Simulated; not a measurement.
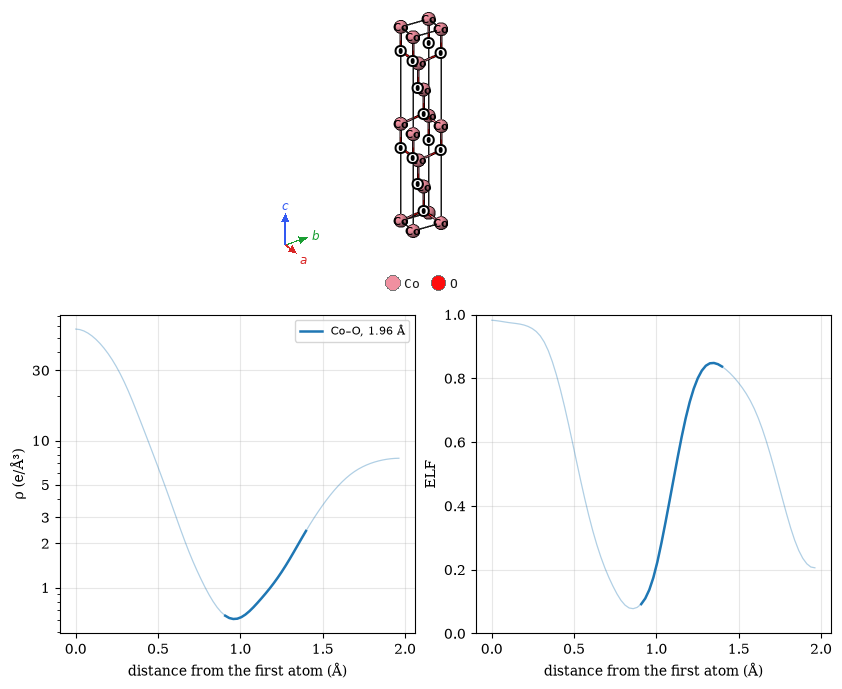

CoO. Valence electron density and ELF along straight lines between neighbouring atoms. Thin, pale parts lie inside the atomic spheres. The structure is drawn too.

Space group R3m; a cell that goes back to a database of computed crystals (as listed there, or changed since), not necessarily the ambient phase; Hubbard U of 3.32 eV on Co d only; spin-polarised.

Level of theory: DFT r2SCAN+U, scalar-relativistic, plane waves, PAW.

In a PAW calculation such maps are meaningful between the atoms, not at the nuclei.

### What can be read from the curves?

Co–O (1.96 Å): ρ is about 0.61 e/Å³ halfway; the ELF peaks at about 0.85 in the valence shell of O, 0.6 Å from its nucleus, and is about 0.20 at the midpoint: no shared electron pair shows on this line.

Timing: a run of the r2SCAN+U cell relaxation behind this (4 atoms in its input) took 4.7 min of wall time on one thread of Intel Xeon 6975P-C (Granite Rapids), with a peak memory of 1.3 GiB. The host was shared, so the time is rough. The program was a development build.
